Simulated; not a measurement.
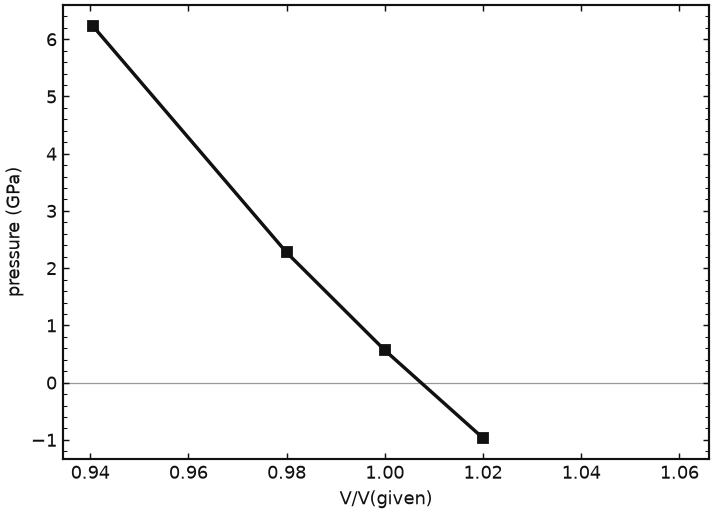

The plot gives the computed pressure against V/V(given) for YSe, space group Fm-3m (No. 225).

Cell as given: a = 4.071 Å, b = 4.071 Å, c = 4.071 Å, α = 60.00°, β = 60.00°, γ = 60.00°; 2 atoms.

Calculation: periodic Kohn-Sham DFT of a crystal at fixed atoms, scaled to the stated factor times the given cell; pressure positive in compression. Level: PBE.

- method: frozen-core PAW
- relativity: scalar
- k mesh: 11×11×11
- occupations: Fermi–Dirac
- smearing width: 0.03 eV
- wave cutoff: 420 eV
- PAW set: soft_2

V(given) is 23.85 Å³/atom.

The point at V/V(given) 1.060 is left out of the plot. What does the calculation give there?

```
V/V(given)  pressure (GPa)
     1.060          -3.583
```

Cost: 5 timed runs behind this (inputs of 2 atoms) took 4.2 to 17 s of wall time each (median 4.3 s), on one thread (processor not recorded). The program was a development build.
